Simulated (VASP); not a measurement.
# Electronic-structure run, with input and output: MoS₂ (part 2 of 2)

Continued. System: MoS₂ (P6₃/mmc, 6 atoms in the cell). Method: Kohn-Sham DFT of a periodic cell, PBE, VASP PAW PBE potentials, recommended, no spin polarisation (VASP 6.6.1); cutoff 520 eV, 10×10×3 k-mesh, fermi-dirac of 0.05 eV. The structure derives from an entry of the Crystallography Open Database.

Geometry of the input (Å; fractional positions):
```
3.1690  0.0000  0.0000
-1.5845  2.7444  0.0000
0.0000  0.0000  12.3240
Mo 0.6667  0.3333  0.7500
Mo 0.3333  0.6667  0.2500
S  0.6667  0.3333  0.3770
S  0.3333  0.6667  0.8770
S  0.6667  0.3333  0.1230
S  0.3333  0.6667  0.6230
```

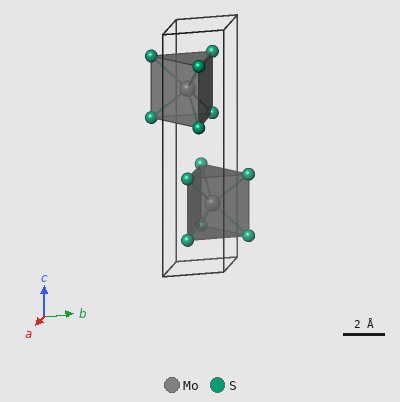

Fig. 1: The structure as given in the input (polyhedral view of the cell of the calculation, seen slightly off an axis; polyhedra are completed across the faces of the cell).

**Parts of OUTCAR, continued**
```
   k-points           NKPTS =     28   k-points in BZ     NKDIM =     28   number of bands    NBANDS=     35
   number of dos      NEDOS =    301   number of ions     NIONS =      6
   total plane-waves  NPLWV =  55296
   dimension x,y,z NGX =    24 NGY =   24 NGZ =   96
   dimension x,y,z NGXF=    48 NGYF=   48 NGZF=  192
   ions per type =               2   4
   NGX,Y,Z   is equivalent  to a cutoff of  12.59, 12.59, 12.95 a.u.
   NGXF,Y,Z  is equivalent  to a cutoff of  25.18, 25.18, 25.90 a.u.
 SYSTEM =  MoS2
   PREC   = accura    normal or accurate (medium, high low for compatibility)
   ISTART =      0    job   : 0-new  1-cont  2-samecut
   ICHARG =      2    charge: 1-file 2-atom 10-const
   ISPIN  =      1    spin polarized calculation?
   LNONCOLLINEAR =      F non collinear calculations
   LSORBIT =      F    spin-orbit coupling
   LASPH  =      T    aspherical Exc in radial PAW
   ENCUT  =  520.0 eV  38.22 Ry    6.18 a.u.   5.89  5.89 22.91*2*pi/ulx,y,z
   NELM   =     80;   NELMIN=  2; NELMDL= -5     # of ELM steps
   EDIFF  = 0.1E-05   stopping-criterion for ELM
   LREAL  =      F    real-space projection
   EDIFFG = 0.1E-04   stopping-criterion for IOM
   NSW    =      0    number of steps for IOM
   IBRION =     -1    ionic relax: 0-MD 1-quasi-New 2-CG
   NFREE  =      0    steps in history (QN), initial steepest desc. (CG)
   ISIF   =      2    stress and relaxation
   ISYM   =      2    0-nonsym 1-usesym 2-fastsym
   POTIM  = 0.5000    time-step for ionic-motion
   TEBEG  =    0.0;   TEEND  =   0.0 temperature during run
   PSTRESS=    0.0 pullay stress
   NELECT =      52.0000    total number of electrons
   NUPDOWN=      -1.0000    fix difference up-down
   EMIN   =  10.00;   EMAX   =-10.00  energy-range for DOS
   EFERMI =   0.00;   METHOD = LEGACY
   ISMEAR =    -1;   SIGMA  =   0.05  broadening in eV -4-tet -1-fermi 0-gaus
   EFERMI_NEDOS =   21; number of points for ismear=-14 and -15
   IALGO  =     38    algorithm
   IMIX   =      4    mixing-type and parameters
     AMIX     =   0.40;   BMIX     =  1.00
     AMIX_MAG =   1.60;   BMIX_MAG =  1.00
  volume/ion in A,a.u.               =      17.86       120.55
  Fermi-wavevector in a.u.,A,eV,Ry     =   1.286373  2.430893 22.514325  1.654756
  Thomas-Fermi vector in A             =   2.418452
   LORBIT       =      0    0 simple, 1 ext, 2 COOP (PROOUT), +10 PAW based schemes
   GGA     = PE    functional components
   LHFCALC =     F    Hartree Fock is set to
   AEXX    =    0.0000 exact exchange contribution
   IVDW    =     0    specifies the selected vdW correction
   LEPSILON=     F    determine dielectric tensor
   LRPA    =     F    only Hartree local field effects (RPA)
 non-spin polarized calculation
  energy-cutoff  :      520.00
  volume of cell :      107.18
 maximum number of plane-waves:      2908
 NGX is ok and might be reduce to    24
   NGX = 11   NGY = 11   NGZ = 45

 number of electron      51.9999997 magnetization

 Free energy of the ion-electron system (eV)
  ---------------------------------------------------
  ext. energy  EPLUGINS =         0.00000000
  ---------------------------------------------------
  free energy    TOTEN  =       -43.61417271 eV

  energy without entropy =      -43.61417063  energy(sigma->0) =      -43.61417167

 E-fermi :   7.9036     XC(G=0): -10.8173     alpha+bet :-13.4682

 val. band max:        7.4844606980   @ k =   0.0000   0.0000   0.0000
 cond. band min:       8.4268596820   @ k =   0.2000   0.2000   0.0000
 fundamental gap:      0.9423989840
 Fermi energy:         7.9036272910

 k-point     1 :       0.0000    0.0000    0.0000
  band No.  band energies     occupation
      1     -54.0199      2.00000
      2     -54.0199      2.00000
      3     -28.1688      2.00000
      4     -28.1687      2.00000
      5     -27.9498      2.00000
      6     -27.9498      2.00000
      7     -27.9498      2.00000
      8     -27.9498      2.00000
      9      -7.4510      2.00000
     10      -7.1776      2.00000
     11      -6.2464      2.00000
     12      -5.7993      2.00000
     13       0.6241      2.00000
     14       1.6559      2.00000
     15       4.0088      2.00000
     16       4.2279      2.00000
     17       4.2279      2.00000
     18       4.2413      2.00000
     19       4.2413      2.00000
     20       5.3215      2.00000
     21       5.3215      2.00000
     22       5.3684      2.00000
     23       5.3684      2.00000
     24       6.2995      2.00000
     25       6.3478      2.00000
     26       7.4845      1.99954
     27       9.5937      0.00000
     28       9.5937      0.00000
     29       9.6221      0.00000
     30       9.6221      0.00000
     31       9.7574      0.00000
     32       9.7574      0.00000
     33       9.9296      0.00000
     34       9.9296      0.00000
     35      13.0542      0.00000

 k-point     2 :       0.1000   -0.0000    0.0000
  band No.  band energies     occupation
      1     -54.0161      2.00000
      2     -54.0161      2.00000
      3     -28.1614      2.00000
      4     -28.1613      2.00000
      5     -27.9878      2.00000
      6     -27.9878      2.00000
      7     -27.9584      2.00000
      8     -27.9584      2.00000
      9      -7.3005      2.00000
     10      -7.0295      2.00000
     11      -6.1744      2.00000
     12      -5.7461      2.00000
     13       0.7959      2.00000
     14       1.8221      2.00000
     15       3.7213      2.00000
     16       3.8955      2.00000
     17       3.9221      2.00000
     18       4.3787      2.00000
     19       4.4001      2.00000
     20       4.8006      2.00000
     21       5.0857      2.00000
     22       5.1393      2.00000
     23       5.4644      2.00000
     24       6.3569      2.00000
     25       6.4524      2.00000
     26       7.1917      2.00000
     27       9.4384      0.00000
     28       9.4642      0.00000
     29       9.5164      0.00000
     30       9.5799      0.00000
     31       9.6427      0.00000
     32       9.7809      0.00000
     33       9.8218      0.00000
     34       9.8982      0.00000
     35      13.7670      0.00000

 k-point     3 :       0.2000   -0.0000    0.0000
  band No.  band energies     occupation
      1     -54.0063      2.00000
      2     -54.0063      2.00000
      3     -28.1419      2.00000
      4     -28.1418      2.00000
      5     -28.0861      2.00000
      6     -28.0861      2.00000
      7     -27.9810      2.00000
      8     -27.9810      2.00000
      9      -6.8805      2.00000
     10      -6.6209      2.00000
     11      -5.9735      2.00000
     12      -5.6004      2.00000
     13       1.2053      2.00000
     14       2.1476      2.00000
     15       3.1523      2.00000
     16       3.1892      2.00000
     17       3.3145      2.00000
     18       3.9146      2.00000
     19       4.5781      2.00000
     20       4.6432      2.00000
     21       4.7816      2.00000
     22       4.8273      2.00000
     23       5.3563      2.00000
     24       6.1552      2.00000
     25       6.2292      2.00000
     26       6.4452      2.00000
     27       8.8131      0.00000
     28       9.2318      0.00000
     29       9.4113      0.00000
     30       9.4536      0.00000
     31       9.5353      0.00000
     32       9.8504      0.00000
     33      10.2907      0.00000
     34      10.4657      0.00000
     35      14.8174      0.00000

 k-point     4 :       0.3000    0.0000    0.0000
  band No.  band energies     occupation
      1     -53.9940      2.00000
      2     -53.9940      2.00000
      3     -28.2055      2.00000
      4     -28.2055      2.00000
      5     -28.1177      2.00000
      6     -28.1177      2.00000
      7     -28.0087      2.00000
      8     -28.0087      2.00000
      9      -6.2901      2.00000
     10      -6.0619      2.00000
     11      -5.6925      2.00000
     12      -5.4076      2.00000
     13       1.4022      2.00000
     14       1.9154      2.00000
     15       2.5358      2.00000
     16       2.6610      2.00000
     17       3.0179      2.00000
     18       3.2010      2.00000
     19       4.0804      2.00000
     20       4.1541      2.00000
     21       5.0068      2.00000
     22       5.2773      2.00000
     23       5.3729      2.00000
     24       5.5990      2.00000
     25       5.7626      2.00000
     26       5.9748      2.00000
     27       8.7756      0.00000
     28       9.0050      0.00000
     29       9.1873      0.00000
     30       9.5693      0.00000
     31       9.8092      0.00000
     32      10.5513      0.00000
     33      10.6744      0.00000
     34      10.9706      0.00000
     35      14.5956      0.00000

 k-point     5 :       0.4000   -0.0000    0.0000
  band No.  band energies     occupation
      1     -53.9841      2.00000
      2     -53.9841      2.00000
      3     -28.3006      2.00000
      4     -28.3006      2.00000
      5     -28.0980      2.00000
      6     -28.0980      2.00000
      7     -28.0309      2.00000
      8     -28.0309      2.00000
      9      -5.7170      2.00000
     10      -5.5521      2.00000
     11      -5.4218      2.00000
     12      -5.2473      2.00000
     13       1.0618      2.00000
     14       1.3808      2.00000
     15       2.0268      2.00000
     16       2.3216      2.00000
     17       2.4703      2.00000
     18       3.1444      2.00000
     19       3.7413      2.00000
     20       3.8199      2.00000
     21       4.7848      2.00000
     22       5.1791      2.00000
     23       5.6428      2.00000
     24       5.8045      2.00000
     25       5.8076      2.00000
     26       6.0797      2.00000
     27       9.0244      0.00000
     28       9.1196      0.00000
     29       9.1964      0.00000
     30       9.6767      0.00000
     31      10.2149      0.00000
     32      10.8710      0.00000
     33      11.1016      0.00000
     34      11.2653      0.00000
     35      13.3130      0.00000

 [... the levels of 18 k-points are left out ...]

 k-point    24 :       0.4000    0.1000    0.3333
  band No.  band energies     occupation
      1     -53.9803      2.00000
      2     -53.9803      2.00000
      3     -28.3167      2.00000
      4     -28.3167      2.00000
      5     -28.0905      2.00000
      6     -28.0905      2.00000
      7     -28.0602      2.00000
      8     -28.0602      2.00000
      9      -5.4517      2.00000
     10      -5.4005      2.00000
     11      -5.2468      2.00000
     12      -5.1977      2.00000
     13       1.1053      2.00000
     14       1.2538      2.00000
     15       1.8590      2.00000
     16       1.9056      2.00000
     17       2.6437      2.00000
     18       2.9344      2.00000
     19       3.6165      2.00000
     20       3.7038      2.00000
     21       4.8348      2.00000
     22       4.9707      2.00000
     23       5.1466      2.00000
     24       5.2264      2.00000
     25       6.2942      2.00000
     26       6.3692      2.00000
     27       9.0652      0.00000
     28       9.1533      0.00000
     29       9.5481      0.00000
     30       9.6876      0.00000
     31      10.4629      0.00000
     32      10.7381      0.00000
     33      10.9144      0.00000
     34      11.2429      0.00000
     35      13.3651      0.00000

 [... further k-points ...]

------------------------ aborting loop because EDIFF is reached ----------------------------------------

  FORCE on cell =-STRESS in cart. coord.  units (eV):
  Direction    XX          YY          ZZ          XY          YZ          ZX
  --------------------------------------------------------------------------------------
  -------------------------------------------------------------------------------------
  Total        1.1573944      1.1573944      1.3953133      0.0000000     -0.0000000      0.0000000
  in kB       17.3007592     17.3007592     20.8571770      0.0000000     -0.0000000      0.0000000
  external PRESSURE =      18.4862318 kB  Pullay stress =       0.0000000 kB

 VOLUME and BASIS-vectors are now :
 -----------------------------------------------------------------------------
  energy-cutoff  :      520.00
  volume of cell :      107.18
      direct lattice vectors                 reciprocal lattice vectors
     3.169000000  0.000000000  0.000000000     0.315556958  0.182186895  0.000000000
    -1.584500000  2.744434505  0.000000000     0.000000000  0.364373789  0.000000000
     0.000000000  0.000000000 12.324000000     0.000000000  0.000000000  0.081142486

 POSITION                                       TOTAL-FORCE (eV/Angst)
 -----------------------------------------------------------------------------------
      1.58450      0.91481      9.24300        -0.000000      0.000000      0.000000
     -0.00000      1.82962      3.08100         0.000000     -0.000000      0.000000
      1.58450      0.91481      4.64615         0.000000     -0.000000     -0.077943
     -0.00000      1.82962     10.80815         0.000000      0.000000     -0.077943
      1.58450      0.91481      1.51585         0.000000     -0.000000      0.077943
     -0.00000      1.82962      7.67785        -0.000000      0.000000      0.077943
 -----------------------------------------------------------------------------------
    total drift:                               -0.000000      0.000000     -0.000000

  FREE ENERGIE OF THE ION-ELECTRON SYSTEM (eV)
  ---------------------------------------------------
  free  energy   TOTEN  =       -43.6141727117 eV

  energy  without entropy=      -43.6141706254  energy(sigma->0) =      -43.61417167
```

**CONTCAR**
```
MoS2
   1.00000000000000
     3.1690000000000000    0.0000000000000000    0.0000000000000000
    -1.5845000000000000    2.7444345046000000    0.0000000000000000
     0.0000000000000000    0.0000000000000000   12.3239999999999998
  Mo              S
     2     4
Direct
     0.6666666667000030    0.3333333332999970    0.7500000000000000
     0.3333333332999970    0.6666666667000030    0.2500000000000000
     0.6666666667000030    0.3333333332999970    0.3770000000000024
     0.3333333332999970    0.6666666667000030    0.8770000000000024
     0.6666666667000030    0.3333333332999970    0.1229999999999976
     0.3333333332999970    0.6666666667000030    0.6229999999999976

  0.00000000E+00  0.00000000E+00  0.00000000E+00
  0.00000000E+00  0.00000000E+00  0.00000000E+00
  0.00000000E+00  0.00000000E+00  0.00000000E+00
  0.00000000E+00  0.00000000E+00  0.00000000E+00
  0.00000000E+00  0.00000000E+00  0.00000000E+00
  0.00000000E+00  0.00000000E+00  0.00000000E+00
```

Command: `mpirun -np 1 vasp_std > vasp.out`.
